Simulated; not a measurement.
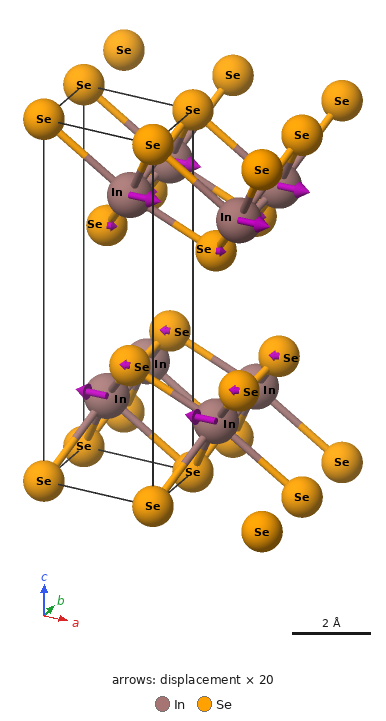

Crystalline In2Se3 (built on the database structure type). The purple arrows show how the atoms are displaced (without the part that the change of the cell carries along), magnified 20 times. Besides, the cell is strained by +2.4 % along [3 2 0], −2.4 % along [1 −3 0], none along the third axis (volume −0.1 %). A ball-and-stick model of the cell of the calculation, reduced to other axes, repeated 2 × 2 × 1 with one cell outlined, seen slightly off an axis. Lengths and directions refer to the drawn axes.

The calculation used DFT, PBE, plane waves, PAW. Set-up: plane-wave cutoff 420 eV; k-point mesh 12 × 12 × 4; occupations fermi dirac; smearing width 0.02 eV; no spin polarisation.

How are the atoms displaced, and what does the calculation give?

Answer. Atoms are displaced by up to 0.05 Å (root mean square over those that move 0.04 Å) relative to the cell. No relaxation follows. Near-neighbour distances before and after: In–Se 2.945 → 2.882 to 3.020 Å, In–Se 2.643 → 2.629 to 2.656 Å. The space group (tolerance 0.01 Å) goes from P-3m1 (No. 164) to P-1 (No. 2). The energy rises by 6.2 meV per atom. Pressure: 2.8 GPa before, 2.9 GPa after. The principal stresses (compression positive) are 4.4 GPa along [1 −3 0], 2.7 GPa along c, 1.5 GPa along [3 2 0]. The largest forces, 0.23 eV/Å, act on 2 Se atoms of the calculation's cell. The forces have little in common with the displacements (cosine −0.02).

Limits of the set-up: without a dispersion correction the spacing of layers or molecules that only dispersion holds together is unreliable.

Two timed runs behind this (PBE single point; inputs of 5 atoms) took 29 s of wall time each, on 4 threads of Arm Neoverse V1. Launch command: `dft run input.yaml --threads 4 --pin off --max-ram 4608MiB --backend cpu --events-out ev --progress --plain --runs-dir out`. The hosts were shared, and the program was a development build.
